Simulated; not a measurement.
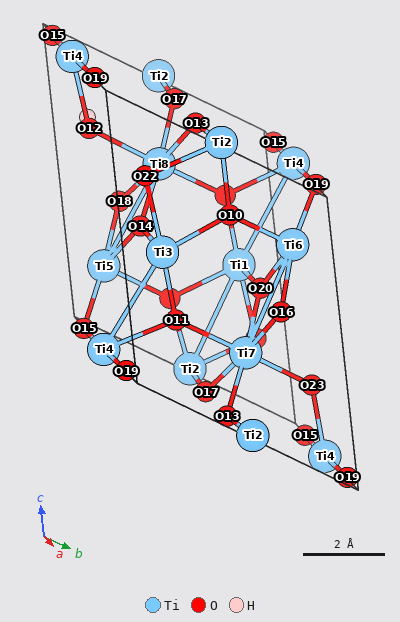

**Figure 1.** The input geometry (ball-and-stick view of the cell of the calculation, seen slightly off an axis; atoms are numbered from 1 in the order of the input).

**Run report: Ti8HO16 (charge +1), nudged elastic band (part 1 of 3)**

The run: nudged elastic band of Ti8HO16 (defect cell, 25 atoms in the cell, total charge +1). Method and program: DFT PBEsol, scalar-relativistic, plane waves, PAW, no spin polarisation.

The structure derives from a Materials Project entry. It belongs to a series of runs on one base structure; here: climbing-image band for the jump of H by 0.79 A. Figures and captions count atoms from 1; the log counts them from 0 in places.

**Output**
```
Warning: neb: disabling space-group detection — the band's intermediate images generally break the endpoint symmetry, so no spatial operation reduces the k-mesh or symmetrises the density, except that a semilocal band can use its path's symmetry ahead of convergence; time reversal is kept, so that k and −k are solved as one point where they differ and the mesh holds both, and exact exchange and, on two spinor components, a DFT+U term hold to it where the run has them: on two components no moment then forms, and a state that bears one, which a typed moment (crystal.atoms[].spin; refused beside efield: under a hybrid functional) reaches, can lie lower, under hf by electronvolts; crystal.symmetry.detect: false (a key that needs symmetry detection or time reversal refuses this as the deck is read) with time_reversal: false beside it drops time reversal too
Engine: dft, aarch64-unknown-linux-gnu
Pseudopotentials: kind: paw
Pseudopotential: Ti, paw, valence charge 12, recommended cutoff 420 eV (normal), Ti.paw
Pseudopotential: O, paw, valence charge 6, recommended cutoff 420 eV (normal), O.paw
Pseudopotential: H, paw, valence charge 1, recommended cutoff 420 eV (normal), H.paw
Functional definition: PBEsol
  exchange = pbesol_x
  correlation = pbesol_c
parallel-image band execution: 3 concurrent image workers
NEB image 0
Crystal: 25 atoms, lattice volume = 247.812 Å³
Basis set: ecut = 420 eV, 4875 PW (Γ), exchange–correlation on 90×90×100 points (8 copies of the dense FFT grid, shifted against one another)
Bands: 121, of which v1, the nominal top of the filled ones, is band 96 counted from 1 (95 counted from 0)
Symmetry: 1 space group operations
k-points: 14 of 27 (time reversal used)
Non-local potential: Ti, projectors of the file, l = 0: 3, l = 1: 2, l = 2: 3, l = 3: 1
Non-local potential: O, projectors of the file, l = 0: 2, l = 1: 2, l = 2: 1
Non-local potential: H, projectors of the file, l = 0: 2, l = 1: 1
PAW form: soft (Blöchl's): semilocal exchange-correlation on the pseudo side does not see the compensation charge
PAW frozen core: Ti, regenerated for the run's functional, and the local potential with it (the file was generated under x = pbe(κ = 0.804, μ = 0.2195149727645171), c = pbe(β = 0.06672455060314922))
PAW frozen core: O, regenerated for the run's functional, and the local potential with it (the file was generated under x = pbe(κ = 0.804, μ = 0.2195149727645171), c = pbe(β = 0.06672455060314922))
PAW one-centre angular grid: Ti, 590 points (default); XC on 64 Gauss nodes
PAW one-centre angular grid: O, 110 points (default); XC on 64 Gauss nodes
PAW one-centre angular grid: H, 110 points (default); XC on 64 Gauss nodes
Initial density: superposition of atomic densities (neutral atoms scaled as one to the charged cell's electrons: chi_scale 0, normalization atom), corrected by the library's trained network
Initial wavefunctions: pseudopotential atomic-orbital guess
Functional: x = pbesol(κ = 0.804, μ = 0.12345679012345678), c = pbesol(β = 0.046)
SCF iter   1: F=—  HF=-28825.319240 eV  |F-HF|=—  |Δ(HF+E_count)|=         —  Δρ=1.86e-2  dr2=9.06e-1  ethr=1.77e-3  ⟨swp⟩=5.1  Hψ=6263  notcnv=0  defer=68
preconditioner: auto → Resta (q_TF=auto, 2.615 Å⁻¹)  ε∞=8.8  [insulator: Δε(μ)=1.833 eV  Ē_g=9.537 eV  σ=0.020 eV  W_gap=1.00  n_scr=68 (ndim 8)  ℏωp=26.7 eV  f_vac=0.017  D(μ)=0.00/eV (n_scr^D=0)  ε∞_Penn≈8.8]
SCF iter   2: F=—  HF=-28825.211996 eV  |F-HF|=—  |Δ(HF+E_count)|=   1.07e-1  Δρ=1.05e-2  dr2=2.25e-1  ethr=4.72e-4  ⟨swp⟩=2.0  Hψ=2691  notcnv=0  defer=256
SCF iter   3: F=—  HF=-28825.175674 eV  |F-HF|=—  |Δ(HF+E_count)|=   3.63e-2  Δρ=2.02e-3  dr2=6.60e-3  ethr=1.17e-4  ⟨swp⟩=2.1  Hψ=2194  notcnv=0  defer=256
SCF iter   4: F=—  HF=-28825.179572 eV  |F-HF|=—  |Δ(HF+E_count)|=   3.90e-3  Δρ=6.52e-4  dr2=1.21e-3  ethr=3.44e-6  ⟨swp⟩=2.8  Hψ=2888  notcnv=0  defer=256
SCF iter   5: F=—  HF=-28825.179356 eV  |F-HF|=—  |Δ(HF+E_count)|=   2.16e-4  Δρ=2.69e-4  dr2=1.90e-4  ethr=6.29e-7  ⟨swp⟩=2.0  Hψ=2242  notcnv=0  defer=256
SCF iter   6: F=—  HF=-28825.179346 eV  |F-HF|=—  |Δ(HF+E_count)|=   1.01e-5  Δρ=1.79e-4  dr2=8.27e-5  ethr=9.89e-8  ⟨swp⟩=2.1  Hψ=2368  notcnv=0  defer=256
SCF iter   7: F=—  HF=-28825.179048 eV  |F-HF|=—  |Δ(HF+E_count)|=   2.98e-4  Δρ=5.59e-5  dr2=7.72e-6  ethr=4.31e-8  ⟨swp⟩=2.0  Hψ=2339  notcnv=0  defer=256
SCF iter   8: F=—  HF=-28825.179050 eV  |F-HF|=—  |Δ(HF+E_count)|=   1.71e-6  Δρ=4.48e-5  dr2=5.26e-6  ethr=4.02e-9  ⟨swp⟩=2.0  Hψ=2782  notcnv=0  defer=256
SCF iter   9: F=—  HF=-28825.179049 eV  |F-HF|=—  |Δ(HF+E_count)|=   6.26e-7  Δρ=1.70e-5  dr2=8.27e-7  ethr=2.74e-9  ⟨swp⟩=2.0  Hψ=2136  notcnv=0  defer=256
SCF iter  10: F=-28825.179049 eV  HF=-28825.179049 eV  |F-HF|=3.35e-8  |Δ(HF+E_count)|=   6.12e-8  Δρ=6.13e-6  dr2=8.89e-8  ethr=5.21e-11  ⟨swp⟩=2.9  Hψ=6379  notcnv=0
SCF 1 converged in 10 iterations: F = -28825.179049 eV  dr2 = 8.89e-8
  greatest PAW one-centre occupation: 0.999 electrons in one spin orbital (limit 2), on the Ti atom at site 4 (counted from 0), in its partial waves of l = 0
NSCF: frozen V_eff on 14 k-points
NEB image 4
SCF iter   1: F=—  HF=-28825.319180 eV  |F-HF|=—  |Δ(HF+E_count)|=         —  Δρ=1.86e-2  dr2=9.06e-1  ethr=1.77e-3  ⟨swp⟩=5.0  Hψ=6284  notcnv=0  defer=67
SCF iter   2: F=—  HF=-28825.211956 eV  |F-HF|=—  |Δ(HF+E_count)|=   1.07e-1  Δρ=1.05e-2  dr2=2.24e-1  ethr=4.72e-4  ⟨swp⟩=2.0  Hψ=2691  notcnv=0  defer=256
SCF iter   3: F=—  HF=-28825.175657 eV  |F-HF|=—  |Δ(HF+E_count)|=   3.63e-2  Δρ=2.02e-3  dr2=6.60e-3  ethr=1.17e-4  ⟨swp⟩=2.1  Hψ=2194  notcnv=0  defer=256
SCF iter   4: F=—  HF=-28825.179569 eV  |F-HF|=—  |Δ(HF+E_count)|=   3.91e-3  Δρ=6.55e-4  dr2=1.22e-3  ethr=3.44e-6  ⟨swp⟩=2.7  Hψ=2887  notcnv=0  defer=256
SCF iter   5: F=—  HF=-28825.179342 eV  |F-HF|=—  |Δ(HF+E_count)|=   2.27e-4  Δρ=2.69e-4  dr2=1.90e-4  ethr=6.36e-7  ⟨swp⟩=2.0  Hψ=2232  notcnv=0  defer=256
SCF iter   6: F=—  HF=-28825.179341 eV  |F-HF|=—  |Δ(HF+E_count)|=   1.54e-6  Δρ=1.80e-4  dr2=8.31e-5  ethr=9.88e-8  ⟨swp⟩=2.1  Hψ=2380  notcnv=0  defer=256
SCF iter   7: F=—  HF=-28825.179048 eV  |F-HF|=—  |Δ(HF+E_count)|=   2.93e-4  Δρ=5.62e-5  dr2=7.80e-6  ethr=4.33e-8  ⟨swp⟩=2.0  Hψ=2335  notcnv=0  defer=256
SCF iter   8: F=—  HF=-28825.179050 eV  |F-HF|=—  |Δ(HF+E_count)|=   1.69e-6  Δρ=4.49e-5  dr2=5.28e-6  ethr=4.07e-9  ⟨swp⟩=2.0  Hψ=2782  notcnv=0  defer=256
SCF iter   9: F=—  HF=-28825.179049 eV  |F-HF|=—  |Δ(HF+E_count)|=   6.32e-7  Δρ=1.72e-5  dr2=8.47e-7  ethr=2.75e-9  ⟨swp⟩=2.0  Hψ=2136  notcnv=0  defer=256
SCF iter  10: F=-28825.179049 eV  HF=-28825.179049 eV  |F-HF|=3.27e-8  |Δ(HF+E_count)|=   6.48e-8  Δρ=6.06e-6  dr2=8.73e-8  ethr=5.21e-11  ⟨swp⟩=2.9  Hψ=6333  notcnv=0
SCF 2 converged in 10 iterations: F = -28825.179049 eV  dr2 = 8.73e-8
[... from here on the iterations of each SCF are left out, up to the last one ...]
NSCF: frozen V_eff on 14 k-points
NEB end point (image 0): max|allowed force component| = 9.520e-3 eV/Å (the criterion of neb.relax_end_points is 1.000e-2)
NEB end point (image 4): max|allowed force component| = 9.518e-3 eV/Å (the criterion of neb.relax_end_points is 1.000e-2)
NEB image 1
preconditioner: auto → Resta (q_TF=auto, 2.615 Å⁻¹)  ε∞=8.9  [insulator: Δε(μ)=1.826 eV  Ē_g=9.477 eV  σ=0.020 eV  W_gap=1.00  n_scr=68 (ndim 8)  ℏωp=26.7 eV  f_vac=0.016  D(μ)=0.00/eV (n_scr^D=0)  ε∞_Penn≈8.9]
SCF 3 converged in 11 iterations: F = -28824.675472 eV  dr2 = 1.39e-8
NEB image 2
preconditioner: auto → Resta (q_TF=auto, 2.615 Å⁻¹)  ε∞=9.0  [insulator: Δε(μ)=1.830 eV  Ē_g=9.447 eV  σ=0.020 eV  W_gap=1.00  n_scr=68 (ndim 8)  ℏωp=26.7 eV  f_vac=0.016  D(μ)=0.00/eV (n_scr^D=0)  ε∞_Penn≈9.0]
SCF 4 converged in 11 iterations: F = -28824.307677 eV  dr2 = 2.20e-8
NEB image 3
SCF 5 converged in 11 iterations: F = -28824.675472 eV  dr2 = 1.39e-8
NEB iter   1: max|band force component| = 2.281e0 eV/Å  barrier→ = 0.8714 eV  barrier← = 0.8714 eV  Δτ_max = 0.1130 Å  (53 SCF iters)
NEB image 1
Initial density: handed on by an earlier stage of this run
Initial wavefunctions: those handed on with the density
preconditioner: auto → Resta (q_TF=auto, 2.615 Å⁻¹)  ε∞=8.6  [insulator: Δε(μ)=2.123 eV  Ē_g=9.695 eV  σ=0.020 eV  W_gap=1.00  n_scr=68 (ndim 8)  ℏωp=26.7 eV  f_vac=0.017  D(μ)=0.00/eV (n_scr^D=0)  ε∞_Penn≈8.6]
SCF 6 converged in 9 iterations: F = -28824.960989 eV  dr2 = 4.25e-8
NEB image 2
preconditioner: auto → Resta (q_TF=auto, 2.615 Å⁻¹)  ε∞=8.6  [insulator: Δε(μ)=2.156 eV  Ē_g=9.671 eV  σ=0.020 eV  W_gap=1.00  n_scr=68 (ndim 8)  ℏωp=26.7 eV  f_vac=0.018  D(μ)=0.00/eV (n_scr^D=0)  ε∞_Penn≈8.6]
SCF 7 converged in 9 iterations: F = -28824.712203 eV  dr2 = 6.89e-8
NEB image 3
SCF 8 converged in 9 iterations: F = -28824.960989 eV  dr2 = 4.24e-8
NEB iter   2: max|band force component| = 1.679e0 eV/Å  barrier→ = 0.4668 eV  barrier← = 0.4668 eV  Δτ_max = 0.1995 Å  (27 SCF iters)
[... from here on the SCF iterations and repeated set-up lines of each step are left out, up to the last step ...]
NEB image 1
SCF 9 converged in 11 iterations: F = -28824.719459 eV  dr2 = 1.62e-8
NEB image 2
SCF 10 converged in 10 iterations: F = -28824.650086 eV  dr2 = 5.63e-8
NEB image 3
SCF 11 converged in 11 iterations: F = -28824.719459 eV  dr2 = 1.61e-8
NEB iter   3: max|band force component| = 5.609e0 eV/Å  barrier→ = 0.5290 eV  barrier← = 0.5290 eV  Δτ_max = 0.1000 Å  (32 SCF iters)
NEB image 1
SCF 12 converged in 10 iterations: F = -28825.070589 eV  dr2 = 2.88e-8
NEB image 2
SCF 13 converged in 9 iterations: F = -28824.883413 eV  dr2 = 6.38e-8
NEB image 3
SCF 14 converged in 10 iterations: F = -28825.070589 eV  dr2 = 2.83e-8
NEB iter   4: max|band force component| = 9.431e-1 eV/Å  barrier→ = 0.2956 eV  barrier← = 0.2956 eV  Δτ_max = 0.0165 Å  (29 SCF iters)
NEB image 1
SCF 15 converged in 7 iterations: F = -28825.095722 eV  dr2 = 7.26e-8
NEB image 2
SCF 16 converged in 7 iterations: F = -28824.885274 eV  dr2 = 2.16e-8
NEB image 3
SCF 17 converged in 7 iterations: F = -28825.095722 eV  dr2 = 7.27e-8
NEB iter   5: max|band force component| = 4.401e-1 eV/Å  barrier→ = 0.2938 eV  barrier← = 0.2938 eV  CI = image 2  Δτ_max = 0.0147 Å  (21 SCF iters)
NEB image 1
SCF 18 converged in 8 iterations: F = -28825.106258 eV  dr2 = 3.24e-8
NEB image 2
SCF 19 converged in 7 iterations: F = -28824.887296 eV  dr2 = 8.68e-8
NEB image 3
SCF 20 converged in 8 iterations: F = -28825.106259 eV  dr2 = 3.20e-8
NEB iter   6: max|band force component| = 1.475e-1 eV/Å  barrier→ = 0.2918 eV  barrier← = 0.2918 eV  CI = image 2  Δτ_max = 0.0085 Å  (23 SCF iters)
NEB image 1
SCF 21 converged in 7 iterations: F = -28825.106520 eV  dr2 = 1.40e-8
NEB image 2
SCF 22 converged in 7 iterations: F = -28824.887806 eV  dr2 = 4.34e-8
NEB image 3
SCF 23 converged in 7 iterations: F = -28825.106520 eV  dr2 = 1.39e-8
NEB iter   7: max|band force component| = 5.184e-2 eV/Å  barrier→ = 0.2912 eV  barrier← = 0.2912 eV  CI = image 2  Δτ_max = 0.0109 Å  (21 SCF iters)
NEB image 1
SCF 24 converged in 7 iterations: F = -28825.107375 eV  dr2 = 7.58e-8
NEB image 2
SCF 25 converged in 7 iterations: F = -28824.887911 eV  dr2 = 4.05e-8
NEB image 3
SCF 26 converged in 7 iterations: F = -28825.107375 eV  dr2 = 7.56e-8
NEB iter   8: max|band force component| = 1.065e-1 eV/Å  barrier→ = 0.2911 eV  barrier← = 0.2911 eV  CI = image 2  Δτ_max = 0.0040 Å  (21 SCF iters)
NEB image 1
preconditioner: auto → Resta (q_TF=auto, 2.615 Å⁻¹)  ε∞=8.6  [insulator: Δε(μ)=2.181 eV  Ē_g=9.701 eV  σ=0.020 eV  W_gap=1.00  n_scr=68 (ndim 8)  ℏωp=26.7 eV  f_vac=0.017  D(μ)=0.00/eV (n_scr^D=0)  ε∞_Penn≈8.6]
SCF 27 converged in 7 iterations: F = -28825.108383 eV  dr2 = 1.66e-8
NEB image 2
preconditioner: auto → Resta (q_TF=auto, 2.615 Å⁻¹)  ε∞=8.6  [insulator: Δε(μ)=2.263 eV  Ē_g=9.663 eV  σ=0.020 eV  W_gap=1.00  n_scr=68 (ndim 8)  ℏωp=26.7 eV  f_vac=0.018  D(μ)=0.00/eV (n_scr^D=0)  ε∞_Penn≈8.6]
SCF 28 converged in 7 iterations: F = -28824.888424 eV  dr2 = 6.19e-9
NEB image 3
iter 1 solved again at ethr=5.13e-7 eV; its pass at ethr=3.10e-3 eV (dr2=9.85e-4 eV) is discarded
SCF iter   1: F=—  HF=-28825.108830 eV  |F-HF|=—  |Δ(HF+E_count)|=         —  Δρ=6.28e-4  dr2=9.76e-4  ethr=5.13e-7  ⟨swp⟩=2.0  Hψ=5768  notcnv=0
SCF iter   2: F=—  HF=-28825.108692 eV  |F-HF|=—  |Δ(HF+E_count)|=   1.38e-4  Δρ=2.50e-4  dr2=8.20e-5  ethr=5.08e-7  ⟨swp⟩=2.8  Hψ=2517  notcnv=0
SCF iter   3: F=—  HF=-28825.108386 eV  |F-HF|=—  |Δ(HF+E_count)|=   3.05e-4  Δρ=1.28e-4  dr2=2.52e-5  ethr=4.27e-8  ⟨swp⟩=2.0  Hψ=2350  notcnv=0
SCF iter   4: F=—  HF=-28825.108384 eV  |F-HF|=—  |Δ(HF+E_count)|=   2.83e-6  Δρ=3.85e-5  dr2=4.08e-6  ethr=1.31e-8  ⟨swp⟩=2.0  Hψ=2664  notcnv=0
SCF iter   5: F=—  HF=-28825.108383 eV  |F-HF|=—  |Δ(HF+E_count)|=   5.87e-7  Δρ=1.32e-5  dr2=3.64e-7  ethr=2.12e-9  ⟨swp⟩=2.0  Hψ=2362  notcnv=0
SCF iter   6: F=—  HF=-28825.108383 eV  |F-HF|=—  |Δ(HF+E_count)|=   8.04e-8  Δρ=9.95e-6  dr2=2.40e-7  ethr=5.21e-11  ⟨swp⟩=5.0  Hψ=5591  notcnv=0
SCF iter   7: F=-28825.108383 eV  HF=-28825.108383 eV  |F-HF|=3.04e-9  |Δ(HF+E_count)|=   2.59e-8  Δρ=2.49e-6  dr2=1.66e-8  ethr=5.21e-11  ⟨swp⟩=3.0  Hψ=6212  notcnv=0
SCF 29 converged in 7 iterations: F = -28825.108383 eV  dr2 = 1.66e-8
NEB image 1
NSCF: frozen V_eff on 14 k-points
NEB image 3
NSCF: frozen V_eff on 14 k-points
NEB image 2
NSCF: frozen V_eff on 14 k-points
the band table was solved once a step of the walk had ended and its energy, with any forces and stress, was formed, with the checks that follow a solve (6699 applications of the Hamiltonian). They found nothing against the state; the energy, forces and stress were not computed again (output.eigenvalues in the input reference)
NEB iter   9: max|band force component| = 3.055e-2 eV/Å  barrier→ = 0.2906 eV  barrier← = 0.2906 eV  CI = image 2  Δτ_max = 0.0000 Å  (21 SCF iters)
```

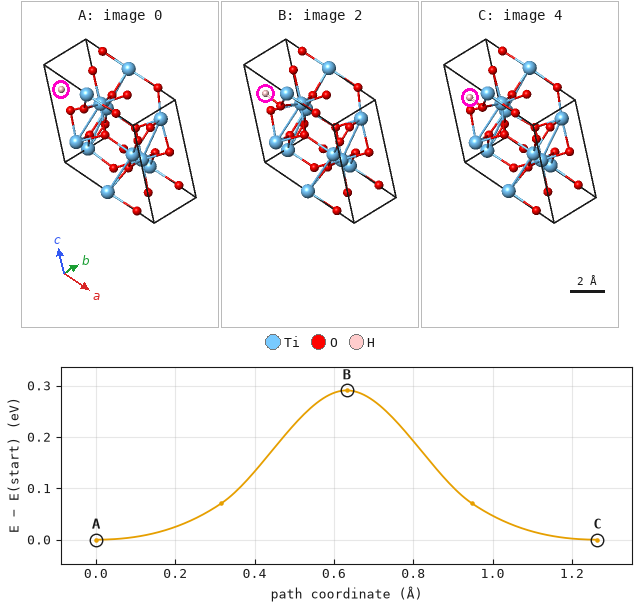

**Figure 2.** Images of the last band (counted from 0; ball-and-stick, reduced simulation cell, seen slightly off an axis), with the moving atom and its periodic copies ringed, above the energy along the path; the line is a cubic interpolation that uses the forces. The highest image is number 2, 0.291 eV above the start and 0.291 eV above the end (the climbing image); start and end have the same energy. The path is 1.26 Å long, and H25 moves most (0.79 Å). The band converged in 9 iterations.

The PBEsol path search behind this (25 atoms in its input) needed 9.8 min of wall time on 4 threads of Arm Neoverse V1, with a peak memory of 1.9 GiB. Command: `dft run input.yaml --threads 4 --pin off --max-ram 10240MiB --backend cpu --events-out ev --progress --plain --runs-dir out`. The host was shared with other jobs. The program was a development build.
